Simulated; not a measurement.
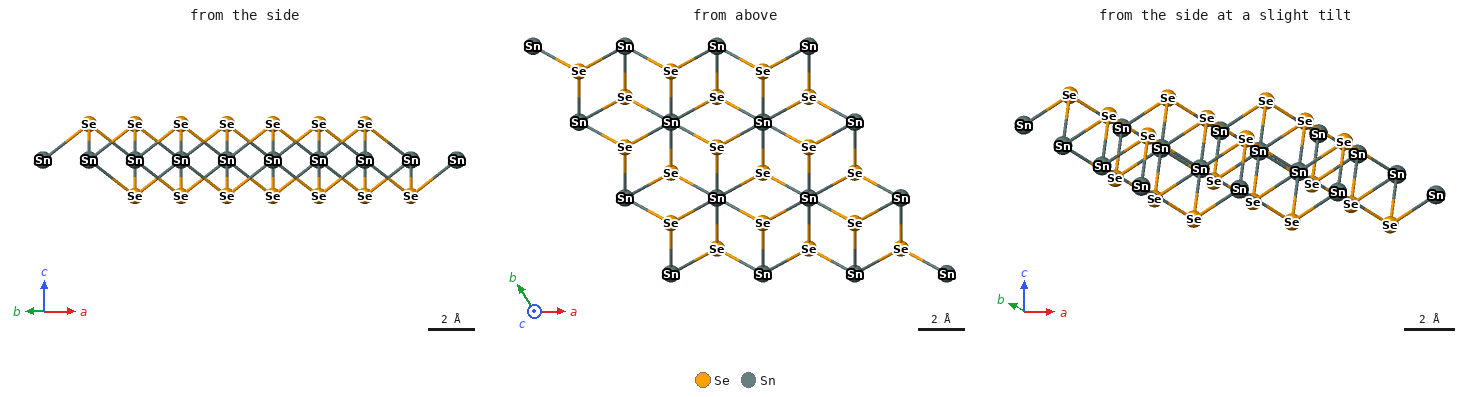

A ball-and-stick picture of a periodic sheet, seen from the side, from above and from the side at a slight tilt. The surface normal points up in side views; the vacuum is left out. 3×3 cells are drawn in the plane, with atoms at the edges repeated.

The cell holds 1 Sn, 2 Se.

How is each face terminated?

Answer. The top face ends in Se, the bottom face in Se. The two faces are alike.

Read the thickness off the scale bar.

Answer. About 3.1 Å from the lowest to the highest atom.

Go down through the slab and list the planes.

Answer. Three planes: Se / Sn / Se.

What is bonded to what?

Answer. The coordination shell of Se holds three Sn in a trigonal pyramidal arrangement at about 2.7 to 2.8 Å. The neighbours of Sn are six Se in an octahedral arrangement at about 2.7 to 2.8 Å. The bonds build SnSe2 layers parallel to the surface.

The structure was taken from a structure as deposited in the Crystallography Open Database, from which a slab or single sheet was cut. The cell was then strained or its atoms displaced on purpose. The atoms were relaxed in a fixed cell with DFT PBE+D3(BJ), scalar-relativistic, plane waves, PAW.

The PBE+D3(BJ) relaxation behind this (3 atoms in its input) took 99 s of wall time on 2 threads of Intel Xeon at 2.7 GHz, with a peak memory of 0.89 GiB. Command: `dft run input.yaml --threads 2 --pin off --max-ram 5120MiB --backend cpu --events-out ev --progress --plain --runs-dir out`. The host was shared, and the program was a development build.
